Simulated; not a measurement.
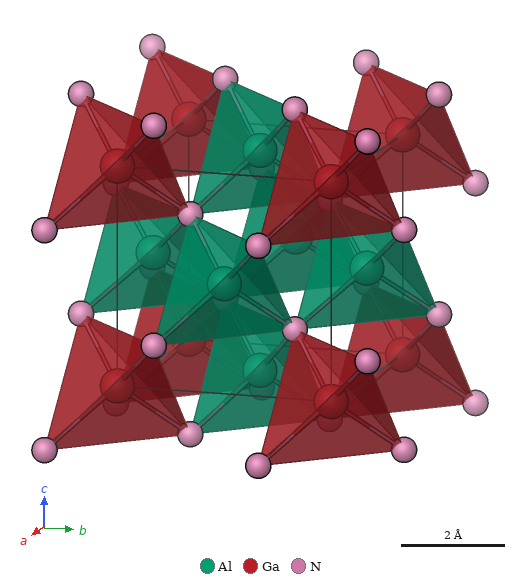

Reference structure: solid Al$_{3}$GaN$_{4}$ (set up in P-43m). Style: polyhedral. Shown: the cell of the calculation, slightly off an axis.

Theory: DFT r2SCAN, scalar-relativistic, plane waves, PAW. (plane-wave cutoff 500 eV; k-point mesh 6 × 6 × 6; occupations gaussian; smearing width 0.02 eV; no spin polarisation)

The variant: Biaxial strain in the a–b plane, −1.5 %, is applied. The c axis and the atoms are relaxed.

Input file:
```yaml
crystal:
  lattice:
    - [4.3352187341, 0.0, 0.0]
    - [0.0, 4.3352187341, 0.0]
    - [0.0, 0.0, 4.4408484291]
  atoms:
    - { symbol: Al, position: [0.5, 0.5, 0.0] }
    - { symbol: Al, position: [0.5, 0.0, 0.5] }
    - { symbol: Al, position: [0.0, 0.5, 0.5] }
    - { symbol: Ga, position: [0.0, 0.0, 0.0] }
    - { symbol: "N", position: [0.7444581597, 0.7444581597, 0.2555418403] }
    - { symbol: "N", position: [0.7444581597, 0.2555418403, 0.7444581597] }
    - { symbol: "N", position: [0.2555418403, 0.7444581597, 0.7444581597] }
    - { symbol: "N", position: [0.2555418403, 0.2555418403, 0.2555418403] }
basis:
  ecutwfc: 500
kpoints:
  mp_grid: { grid: [6, 6, 6] }
hamiltonian:
  xc: r2scan
scf:
  occupations: { method: gaussian, width: 0.02 }
output:
  forces: true
  stress: true
  eigenvalues: true
relax:
  adjacent_minimum: "off"
  f_tol: 0.008
  max_steps: 40
  cell: { stress_tol: 0.015, fix: [a, b, gamma] }
```

Launched with:
```bash
dft run input.yaml --threads 2 --pin off --max-ram 5120MiB --backend cpu --events-out ev --progress --plain --runs-dir out
```

What does the calculation give for the changed structure?

Answer. Cell: a = b 4.401 → 4.335 Å (−1.5 %), c 4.401 → 4.469 Å (+1.5 %). Volume −1.5 %. The atoms keep their places relative to the cell (all moves are under 0.005 Å). Among the bonded contacts that change: Ga–N 1.948 → 1.939 Å, Al–N 1.892 → 1.883 Å. The space group (tolerance 0.01 Å) goes from P-43m (No. 215) to P-42m (No. 111). Energy change: +4.6 meV per atom. Pressure: 0.0 GPa before, 3.1 GPa after. The principal stresses (compression positive) are 0.0 GPa along c and 4.7 GPa across it. The gap on the k-mesh: 4.01 eV before, 3.92 eV after.

Drawn alike, the variant:

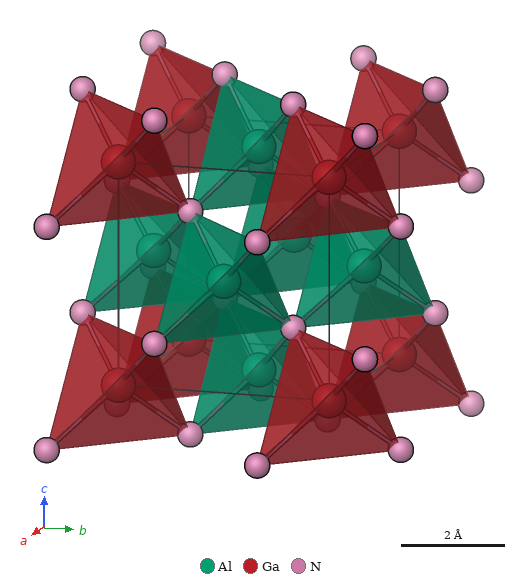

Wall times with 8 atoms in the input, where recorded: r2SCAN single point, 11 s; r2SCAN cell relaxation, 71 s. They ran on 2 threads of Intel Xeon at 2.5 GHz (Skylake/Cascade Lake). The times give a sense of scale, and aren't a controlled comparison. The hosts were shared, so the times are rough. The program was a development build.
